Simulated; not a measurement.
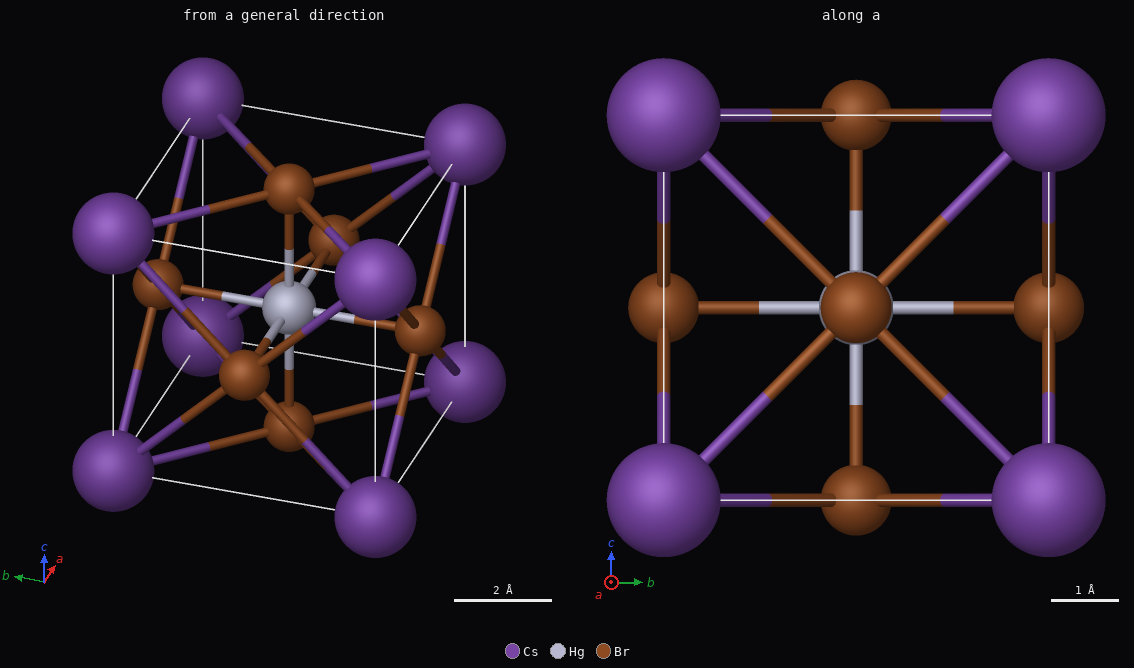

Shown here is a ball-and-stick view of the crystal, taken from a general direction and along the a axis. The lines enclose the conventional unit cell; boundary atoms appear with their images.

What ratio of elements does the structure have?

CsHgBr$_{3}$. The cell holds 1 Cs, 1 Hg, 3 Br, counting shared atoms by their share.

What are the crystal system and the lattice centring?

Primitive cubic.

Identify the space group.

Pm-3m (No. 221), with Cs on 1a, Hg on 1b and Br on 3c.

Give the prototype.

Cubic perovskite.

What does the coordination shell of Hg look like?

Six Br in an octahedral arrangement at about 2.9 Å.

The starting point was a structure as deposited in the Crystallography Open Database. Earlier steps of the study may have refined or changed the cell and positions. A calculation with the program used it as input.

Time and hardware: the PBEsol single point behind this (5 atoms in its input) took 16 s of wall time on 8 threads of Arm Neoverse V2, with a peak memory of 1.2 GiB. The host was shared, and the program was a development build.
